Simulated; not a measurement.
# What a change does: geometry relaxation on GaP

System: GaP (4 atoms in the cell).
Method of the first run: Kohn-Sham DFT of a periodic cell, BLYP with D3(BJ), built-in PAW, no spin polarisation.

The structure derives from a Materials Project entry. Text and figures count atoms from 1; the logs count them from 0 in places.

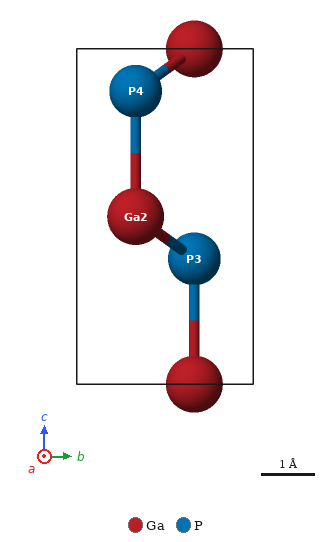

Fig. 1: The structure as given in the input (ball-and-stick view of the cell of the calculation, along the a axis; atoms are numbered from 1 in the order of the input). Near neighbours in the crystal (not all of them lie inside the picture): Ga has 4 P at 2.36 to 2.37 Å; P has 4 Ga at 2.36 to 2.37 Å.

**Input, the first run**
```yaml
crystal:
  lattice:
    - [3.8417188846, 0.0, 0.0]
    - [-1.9208594423, 3.3270261483, 0.0]
    - [0.0, 0.0, 6.33293273]
  atoms:
    - { symbol: Ga, position: [0.3333333333, 0.6666666667, 5.449e-05] }
    - { symbol: Ga, position: [0.6666666667, 0.3333333333, 0.50005449] }
    - { symbol: P, position: [0.3333333333, 0.6666666667, 0.37394551] }
    - { symbol: P, position: [0.6666666667, 0.3333333333, 0.87394551] }
hamiltonian:
  xc: blyp
  pseudopotentials: { kind: paw }
  dispersion: d3bj
kpoints:
  mp_grid: { grid: [8, 8, 4] }
scf:
  occupations: { method: fermi_dirac, width: 0.05 }
output:
  forces: true
  stress: true
  eigenvalues: true
relax:
  f_tol: 0.01
  max_steps: 40
  cell: { stress_tol: 0.05 }
```

Command:
```bash
dft run input.yaml --threads 2 --pin off --max-ram 5632MiB --backend cpu --events-out ev --progress --plain --runs-dir out
```

Hardware: 2 threads of Intel Xeon @ 2.70GHz, 189 GiB of memory available, shared host.

**Output, shortened to warnings, some set-up lines, iterations and results (the first run)**
```
Basis set: ecut = 420 eV, 1581 PW (Γ), exchange–correlation on 54×54×90 points (8 copies of the dense FFT grid, shifted against one another)
Symmetry: 12 space group operations
k-points: 30 of 256 (time reversal used)
Initial density: superposition of atomic densities (neutral atoms: chi_scale 0, normalization atom), corrected by the library's trained network
[...]
SCF iter   1: F=—  HF=-9109.656679 eV  |F-HF|=—  |Δ(HF+E_count)|=         —  Δρ=5.64e-3  dr2=3.16e-2  ethr=1.77e-3  ⟨swp⟩=6.1  Hψ=3307  notcnv=0
SCF iter   2: F=—  HF=-9109.643763 eV  |F-HF|=—  |Δ(HF+E_count)|=   1.29e-2  Δρ=3.15e-3  dr2=8.67e-3  ethr=8.79e-5  ⟨swp⟩=2.0  Hψ=1080  notcnv=0
SCF iter   3: F=—  HF=-9109.640725 eV  |F-HF|=—  |Δ(HF+E_count)|=   3.04e-3  Δρ=8.36e-4  dr2=6.15e-4  ethr=2.41e-5  ⟨swp⟩=3.0  Hψ=1232  notcnv=0
SCF iter   4: F=—  HF=-9109.640350 eV  |F-HF|=—  |Δ(HF+E_count)|=   3.75e-4  Δρ=2.91e-4  dr2=6.57e-5  ethr=1.71e-6  ⟨swp⟩=2.0  Hψ=1200  notcnv=0
SCF iter   5: F=—  HF=-9109.640311 eV  |F-HF|=—  |Δ(HF+E_count)|=   3.95e-5  Δρ=1.01e-4  dr2=8.46e-6  ethr=1.82e-7  ⟨swp⟩=2.0  Hψ=1200  notcnv=0
[... 19 lines ...]
SCF iter   4: F=—  HF=-9109.640540 eV  |F-HF|=—  |Δ(HF+E_count)|=  2.09e-10  Δρ=7.08e-7  dr2=3.30e-10  ethr=6.31e-12  ⟨swp⟩=2.2  Hψ=1161  notcnv=0
SCF iter   5: F=—  HF=-9109.640540 eV  |F-HF|=—  |Δ(HF+E_count)|=  6.55e-11  Δρ=3.12e-7  dr2=4.76e-11  ethr=1.00e-12  ⟨swp⟩=2.0  Hψ=1200  notcnv=0
SCF iter   6: F=-9109.640540 eV  HF=-9109.640540 eV  |F-HF|=3.64e-12  |Δ(HF+E_count)|=  1.82e-12  Δρ=3.82e-8  dr2=1.38e-12  ethr=1.00e-12  ⟨swp⟩=6.2  Hψ=2950  notcnv=0
SCF 4 converged in 6 iterations: F = -9109.640540 eV  dr2 = 1.38e-12
relax step   4: F+E_penalty+E_count = -9109.64054017 eV  Δ(F+E_penalty+E_count) = -1.677e-5 eV  max|allowed force component| = 2.111e-3 eV/Å  Δτ_max = 0.0000 Å  P = +0.009 …
basis re-selected at this cell: Δ(F+E_penalty+E_count) = -1.677e-5 eV, ΔP = +0.000 GPa vs the last step (what re-selecting the basis moved, of the pressure what is left beyond the Pulay correction that the steps carried, after the strain that the cell walked since its last selection, with what the …
SCF converged after 6 iterations
Free energy (F): -9109.640540 eV
Harris-Foulkes:  -9109.640540 eV  (|F-HF|=3.64e-12)
Internal energy: -9109.640540 eV  (E = F + TS)
E sigma→0 (E₀):  -9109.640540 eV
Entropy (-TS):   -0.000000 eV (-0.000 meV/atom)
Fermi energy:    8.304547 eV
--- Per-component energies (eV) ---
  E_band       = -104.277756
  E_kinetic    = 375.314683
  E_local      = -4405.065761  (includes V_loc(G=0)·N_el)
  E_nonlocal   = 911.399805
  E_hartree    = 2041.563366
  E_xc         = -257.809816
  E_vxc        = -231.843389  (∫ρ·V_xc dr)
  E_paw        = -5149.702837  (= ΣΔE_a)
  E_vpaw       = -837.209662  (= ΣTr[D̂ρ^β])
  E_aug_tail   = -0.000218  (compensation charges beyond the density's cutoff)
  E_ewald      = -2622.575743
  E_disp       = -2.829113  (pairwise vdW)
  E_core_change = 0.065094  (= ΣΔE_core)
  E_smearing   = -0.000000  (= −TS)
  E_closure    = -0.000000  (closes the sum)
  Σ components = -9109.640540   (vs F -9109.640540, Δ=0.00e0)
--- Forces (eV/Å), atoms counted from 1 ---
  atom   1  Ga     0.00000000    -0.00000000     0.00211219
  atom   2  Ga    -0.00000000     0.00000000     0.00211219
  atom   3  P     -0.00000000    -0.00000000    -0.00210975
  atom   4  P     -0.00000000     0.00000000    -0.00210975
  max |Σ_I F_I| component: 4.87e-6 eV/Å
--- Stress (GPa, compression-positive) ---
        0.014792       0.000000      -0.000000
       -0.000000       0.014792       0.000000
       -0.000000       0.000000      -0.003584
  P = ⅓ Tr σ = 0.0087 GPa (0.087 kbar)
--- Relaxed structure (3 steps of the walk, 3 accepted, 1 SCFs on fresh bases) ---
  F+E_penalty+E_count = -9109.64054017 eV   max|allowed force component| = 2.111e-3 eV/Å   (the final SCF, on the basis selected at the relaxed cell)
  cell:  # Å, volume = 80.9848 Å³
    - [3.8391338244786737, 0.0, 0.0]
    - [-1.9195669122393368, 3.3247874205266394, 0.0]
    - [0.0, 4.6992860991722907e-35, 6.344631189874271]
  atoms:
    - { symbol: Ga, position: [0.3333333333333333, 0.6666666666666666, 0.00037957835814422976] }
[...]
```

The second run used a changed input.

**The two runs side by side**

| quantity | the first run | the second run |
| --- | --- | --- |
| outcome | converged | converged |
| free energy per atom (eV) | −2277.4101 | −2277.4866 |
| gap on the mesh (eV) | 1.40 | 1.42 |
| pressure (GPa) | 0.01 | −0.01 |
| volume per atom (Å³) | 20.25 | 20.15 |
| largest force (eV/Å) | 0.002 | 0.001 |
| SCF iterations | 21 | 20 |
| irreducible k-points | 30 | 30 |
| wall time (shared host) | 13 s | 15 s |

What was changed in the input?

The change (lines with − go, lines with + come):
```diff
-  dispersion: d3bj
+  dispersion: d4
```

The total energies belong to different models, so their difference says nothing on which is more stable or more accurate. The volume per atom goes from 20.25 to 20.15 Å³. The SCF takes 20 iterations over all geometry steps against 21.

**Output, shortened to warnings, some set-up lines, iterations and results (the second run)**
```
Basis set: ecut = 420 eV, 1581 PW (Γ), exchange–correlation on 54×54×90 points (8 copies of the dense FFT grid, shifted against one another)
Symmetry: 12 space group operations
k-points: 30 of 256 (time reversal used)
Initial density: superposition of atomic densities (neutral atoms: chi_scale 0, normalization atom), corrected by the library's trained network
[...]
SCF iter   1: F=—  HF=-9109.962136 eV  |F-HF|=—  |Δ(HF+E_count)|=         —  Δρ=5.64e-3  dr2=3.16e-2  ethr=1.77e-3  ⟨swp⟩=6.1  Hψ=3307  notcnv=0
SCF iter   2: F=—  HF=-9109.949219 eV  |F-HF|=—  |Δ(HF+E_count)|=   1.29e-2  Δρ=3.15e-3  dr2=8.67e-3  ethr=8.79e-5  ⟨swp⟩=2.0  Hψ=1080  notcnv=0
SCF iter   3: F=—  HF=-9109.946182 eV  |F-HF|=—  |Δ(HF+E_count)|=   3.04e-3  Δρ=8.36e-4  dr2=6.15e-4  ethr=2.41e-5  ⟨swp⟩=3.0  Hψ=1232  notcnv=0
SCF iter   4: F=—  HF=-9109.945807 eV  |F-HF|=—  |Δ(HF+E_count)|=   3.75e-4  Δρ=2.91e-4  dr2=6.57e-5  ethr=1.71e-6  ⟨swp⟩=2.0  Hψ=1200  notcnv=0
SCF iter   5: F=—  HF=-9109.945767 eV  |F-HF|=—  |Δ(HF+E_count)|=   3.95e-5  Δρ=1.01e-4  dr2=8.46e-6  ethr=1.82e-7  ⟨swp⟩=2.0  Hψ=1200  notcnv=0
[... 18 lines ...]
SCF iter   3: F=—  HF=-9109.946404 eV  |F-HF|=—  |Δ(HF+E_count)|=   5.94e-9  Δρ=3.25e-6  dr2=9.09e-9  ethr=5.50e-11  ⟨swp⟩=2.0  Hψ=1045  notcnv=0
SCF iter   4: F=—  HF=-9109.946404 eV  |F-HF|=—  |Δ(HF+E_count)|=   5.20e-9  Δρ=5.84e-7  dr2=3.15e-10  ethr=2.53e-11  ⟨swp⟩=2.1  Hψ=841  notcnv=0
SCF iter   5: F=-9109.946404 eV  HF=-9109.946404 eV  |F-HF|=1.46e-11  |Δ(HF+E_count)|=  1.73e-10  Δρ=1.96e-7  dr2=2.70e-11  ethr=1.00e-12  ⟨swp⟩=5.3  Hψ=3672  notcnv=0
SCF 4 converged in 5 iterations: F = -9109.946404 eV  dr2 = 2.70e-11
relax step   4: F+E_penalty+E_count = -9109.94640418 eV  Δ(F+E_penalty+E_count) = +7.684e-5 eV  max|allowed force component| = 1.013e-3 eV/Å  Δτ_max = 0.0000 Å  P = -0.006 …
basis re-selected at this cell: Δ(F+E_penalty+E_count) = +7.684e-5 eV, ΔP = -0.001 GPa vs the last step (what re-selecting the basis moved, of the pressure what is left beyond the Pulay correction that the steps carried, after the strain that the cell walked since its last selection, with what the …
SCF converged after 5 iterations
Free energy (F): -9109.946404 eV
Harris-Foulkes:  -9109.946404 eV  (|F-HF|=1.46e-11)
Internal energy: -9109.946404 eV  (E = F + TS)
E sigma→0 (E₀):  -9109.946404 eV
Entropy (-TS):   -0.000000 eV (-0.000 meV/atom)
Fermi energy:    8.373908 eV
--- Per-component energies (eV) ---
  E_band       = -102.492265
  E_kinetic    = 375.613647
  E_local      = -4398.639820  (includes V_loc(G=0)·N_el)
  E_nonlocal   = 911.416280
  E_hartree    = 2039.125348
  E_xc         = -257.949069
  E_vxc        = -232.030490  (∫ρ·V_xc dr)
  E_paw        = -5149.653481  (= ΣΔE_a)
  E_vpaw       = -837.101995  (= ΣTr[D̂ρ^β])
  E_aug_tail   = -0.000229  (compensation charges beyond the density's cutoff)
  E_ewald      = -2626.773572
  E_disp       = -3.150601  (pairwise vdW)
  E_core_change = 0.065094  (= ΣΔE_core)
  E_smearing   = -0.000000  (= −TS)
  E_closure    = -0.000000  (closes the sum)
  Σ components = -9109.946404   (vs F -9109.946404, Δ=0.00e0)
--- Forces (eV/Å), atoms counted from 1 ---
  atom   1  Ga    -0.00000000    -0.00000000    -0.00101167
  atom   2  Ga    -0.00000000     0.00000000    -0.00101167
  atom   3  P      0.00000000    -0.00000000     0.00101408
  atom   4  P      0.00000000     0.00000000     0.00101408
  max |Σ_I F_I| component: 4.82e-6 eV/Å
--- Stress (GPa, compression-positive) ---
       -0.007828       0.000000       0.000000
        0.000000      -0.007828       0.000000
        0.000000       0.000000      -0.001562
  P = ⅓ Tr σ = -0.0057 GPa (-0.057 kbar)
--- Relaxed structure (3 steps of the walk, 3 accepted, 1 SCFs on fresh bases) ---
  F+E_penalty+E_count = -9109.94640418 eV   max|allowed force component| = 1.013e-3 eV/Å   (the final SCF, on the basis selected at the relaxed cell)
  cell:  # Å, volume = 80.5981 Å³
    - [3.832766309830783, 0.0, 0.0]
    - [-1.9163831549153916, 3.319272991082597, 8.208709285139355e-34]
    - [4.6992860991722907e-35, 7.048929148758436e-34, 6.335337227517082]
  atoms:
[...]
```

For both runs: Points of doubt noted for this run: forces on files of another functional.
